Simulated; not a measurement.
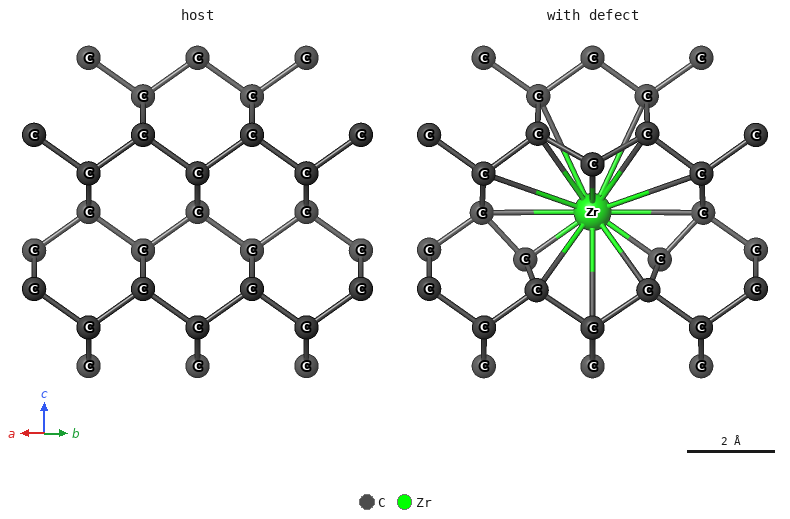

Left: perfect C. Right: the same region with one point defect, after relaxing the atoms in a supercell of 54 sites. Style: ball-and-stick. Shown: the atoms within 4.6 Å of one point, in a slice 5.0 Å thick across the line of sight, along [110].

Computed with an electronic-structure code, DFT, PBE, plane-wave PAW, default files, scalar-relativistic. Settings: plane-wave cutoff 420 eV; k-point mesh 3 × 3 × 3; occupations fermi dirac; smearing width 0.01 eV; no spin polarisation. The axes drawn are those of the host's conventional cell.

### What kind of defect was made?

A carbon atom is replaced by zirconium.

The charge state of the cell is 0.

### What does the relaxation do around it?

In the host the C atom has 4 C at 1.54 Å; the Zr atom ends with 4 C at 1.91 Å. Of the host's atoms, a carbon atom moves furthest from its site, by 0.36 Å. Relaxing the atoms from the host's sites lowers the energy by 19.10 eV.

Limits of the set-up: the periodic images lie only 7.6 Å apart, so the values are limited by the cell's size.

Timing: the run behind this (54 atoms in its input) took 1.8 min of wall time on one thread of Arm Neoverse V2. The command was `dft run input.yaml --threads 1 --pin off --max-ram 3072MiB --backend cpu --events-out ev --progress --plain --runs-dir out`. The machine was shared with other jobs. The program was a development build.
